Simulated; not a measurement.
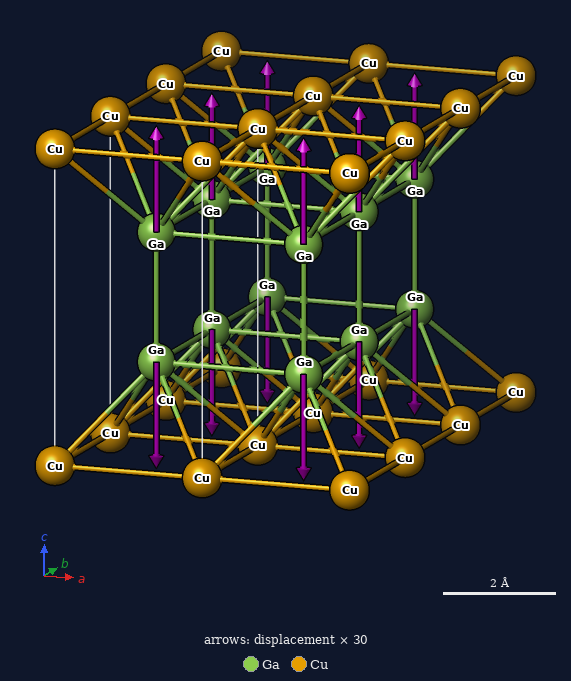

This is a relaxation of crystalline Ga2Cu (set up in P4/mmm) (coarse preliminary run). The starting structure is drawn; purple arrows show the displacements (the part carried along by the change of the cell is left out), 30 times their true length.

Style: ball-and-stick. Shown: the cell of the calculation, repeated 2 × 3 × 1 with one cell outlined, slightly off an axis.

Theory: DFT LDA, scalar-relativistic, plane waves, PAW. Set-up: plane-wave cutoff 420 eV; k-point mesh 8 × 8 × 4; occupations gaussian; smearing width 0.1 eV; no spin polarisation; cell and atoms relaxed; force threshold 0.05 eV/Å; at most 80 steps.

Atoms of which element are displaced furthest, and by how much?

Gallium: up to 0.066 Å, against 0.000 Å for copper.

What did the optimiser do to the structure, and how much energy did it gain?

The energy falls by 55.8 meV per atom in 3 accepted moves (4 points after the start). The largest force component goes from 1.1 to 0.0025 eV/Å. The pressure goes from −7.34 to −0.01 GPa. At 1 point the geometry stayed and the basis and grid were re-selected for the new cell (energy shift of 0.4 meV per atom at most each time). The largest moves relative to the cell, 0.066 Å, are those of Ga atoms. Cu stays in place. Cell: a = b 2.830 → 2.760 Å (−2.5 %), c 5.839 → 5.696 Å (−2.4 %). Volume −7.2 %. Among the contacts that change: Cu–Ga 2.640 → 2.533 Å, Ga–Ga 2.394 → 2.468 Å, Ga–Ga 2.830 → 2.760 Å, Cu–Cu 2.830 → 2.760 Å. The space group stays P4/mmm (No. 123). The run took 17 s on 1 thread of Arm Neoverse V1, on a shared host, peak memory 0.35 GiB.
